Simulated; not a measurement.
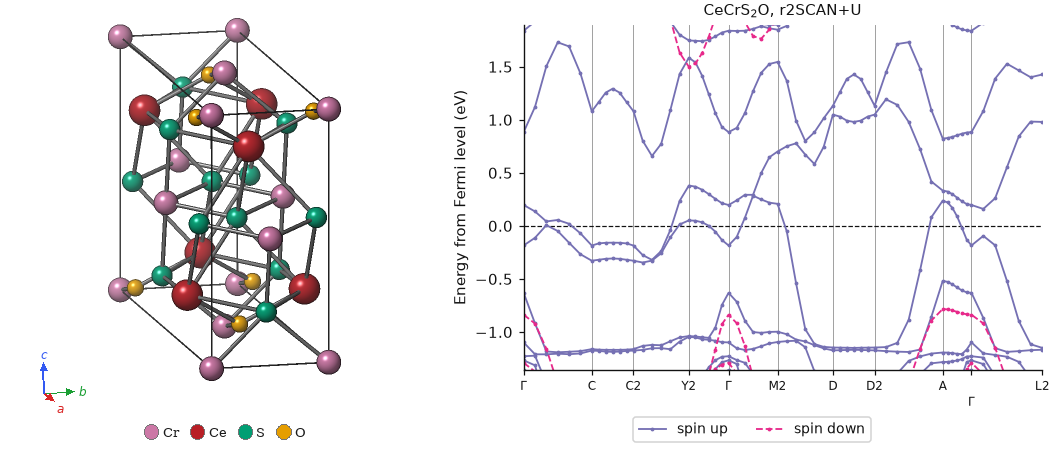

Band structure, beside the structure. Energies are counted from the Fermi level. The path runs straight from each named point to the next. The path has few k points, so lines between them are rough.

System: CeCrS$_{2}$O, space group C2/m, 10 atoms in the cell, a database entry, rescaled, cell charge −1 e.

```xyz
10
Lattice="0.0000 0.0000 3.7171 0.0097 -7.9813 0.0000 5.7810 0.0000 1.8586" Properties=species:S:1:pos:R:3 pbc="T T T"
Cr    0.0049   -3.9907    1.8586
Cr    0.0000    0.0000    0.0000
Ce    2.7184   -6.3215    1.8586
Ce    3.0723   -1.6599    3.7171
S     5.2963   -6.4002    3.7171
S     0.4945   -1.5811    1.8586
O     1.9192   -7.5056    3.7171
O     3.8715   -0.4757    1.8586
S     1.5660   -4.2293    3.7171
S     4.2247   -3.7520    1.8586
```

DFT with r2SCAN, PAW plane waves, Ueff = 2.59 eV on Ce f; Ueff = 6.51 eV on Cr d, spin-polarised, 5×3×5 k mesh, 500 eV cutoff.

Q: What kind of electronic state is this?

A: A half-metal: spin-up bands cross the Fermi level, while the spin-down bands leave a gap of 2.28 eV along the path around it. The cell's moment is 9.0 μB, a whole number as a half-metal requires.

Q: Which levels at L2 lie nearest to the Fermi level?

A: At L2 the nearest levels lie 1.15 eV below and 0.98 eV above the Fermi level.

The run may have settled in a state above the lowest, so this need not be the ground state. The cell carries a charge of -1 e on a uniform background.

Timing: the run behind this (10 atoms in its input) needed 6.5 min of wall time on 2 threads (processor not recorded). The program was a development build.
